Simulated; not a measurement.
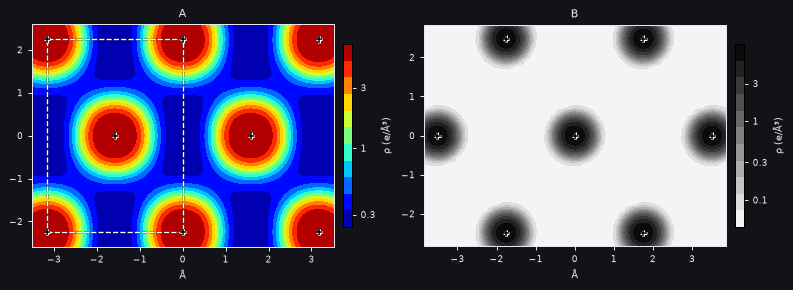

The valence charge density (pseudo) of 2 systems, each on a plane through atoms (crosses mark nuclei in the plane).

All numbers below come from Kohn-Sham DFT of a periodic cell, PBE, built-in PAW.

System 1: Li, the (11̄0) plane of the conventional cell. Space group Im-3m.

System 2: Mo, the (011̄) plane of the conventional cell. Space group Im-3m; a cell that goes back to a database of computed crystals (as listed there, or changed since), not necessarily the ambient phase.

Match each panel to its system.

Panel A is system 2, Mo: the plane holds Mo. Mo–Mo (2.74 Å): ρ is about 0.37 e/Å³ halfway. Panel B is system 1, Li: the plane holds Li. Li–Li (3.04 Å): ρ is about 0.05 e/Å³ halfway.

Run times: of two timed runs behind this (PBE single point), the shorter took 0.84 s of wall time and the longer 0.85 s, on 2 threads of Intel Xeon at 2.7 GHz. The hosts were shared with other jobs. The program was a development build.
